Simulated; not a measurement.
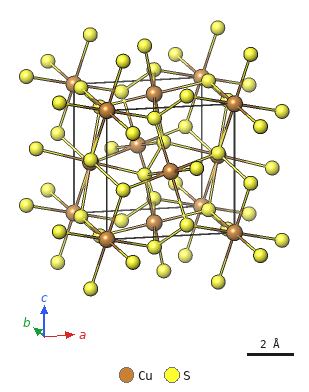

Starting structure of a crystal of CuS₂ (built on the database_205 type). The picture is a ball-and-stick view of the cell of the calculation, seen slightly off an axis.

Case: structure reported for this formula (Pa-3, No. 205).

Level of theory: DFT PBE, scalar-relativistic, plane waves, PAW.

The input:
```yaml
crystal:
  lattice:
    - [5.7891, 0.0, 0.0]
    - [0.0, 5.7891, 0.0]
    - [0.0, 0.0, 5.7891]
  atoms:
    - { symbol: Cu, position: [0.0, 0.0, 0.0] }
    - { symbol: Cu, position: [0.5, 0.0, 0.5] }
    - { symbol: Cu, position: [0.5, 0.5, 0.0] }
    - { symbol: Cu, position: [0.0, 0.5, 0.5] }
    - { symbol: S, position: [0.39878, 0.39878, 0.39878] }
    - { symbol: S, position: [0.10122, 0.60122, 0.89878] }
    - { symbol: S, position: [0.89878, 0.10122, 0.60122] }
    - { symbol: S, position: [0.60122, 0.89878, 0.10122] }
    - { symbol: S, position: [0.60122, 0.60122, 0.60122] }
    - { symbol: S, position: [0.89878, 0.39878, 0.10122] }
    - { symbol: S, position: [0.10122, 0.89878, 0.39878] }
    - { symbol: S, position: [0.39878, 0.10122, 0.89878] }
basis:
  ecutwfc: 420
kpoints:
  mp_grid: { grid: [8, 8, 8] }
hamiltonian:
  xc: pbe
scf:
  occupations: { method: gaussian, width: 0.1 }
output:
  forces: true
  stress: true
  eigenvalues: true
  write_density: true
  write_potential: true
  elf: true
  volumetric_format: npy
relax:
  adjacent_minimum: "off"
  f_tol: 0.01
  max_steps: 80
  cell: { stress_tol: 0.05 }
```

Command:
```bash
dft run input.yaml --threads 1 --pin off --max-ram 2560MiB --backend cpu --events-out ev --progress --plain --runs-dir out
```

> What does the optimiser find from here?

The energy falls by 16.0 meV per cell of the calculation in 2 accepted moves (3 points after the start). Largest force component: 0.077 eV/Å at the start, 0.003 eV/Å at the end. The pressure goes from 1.57 to 0.01 GPa. At 1 point the geometry stayed and the basis and grid were re-selected for the new cell (energy shift of 0.7 meV per cell of the calculation at most each time). No atom moves by more than 0.005 Å relative to the cell. The drawn cell changes as follows: a = b = c 5.789 → 5.821 Å (+0.6 %); the volume changes by +1.7 %. Among the contacts that change: Cu1–S10 2.453 → 2.466 Å, S5–S9 2.030 → 2.042 Å. The space group stays Pa-3 (No. 205).

The PBE cell relaxation behind this (12 atoms in its input) took 3.5 min of wall time on one thread of Arm Neoverse V1, with a peak memory of 0.73 GiB. The host was shared with other jobs. The program was a development build.
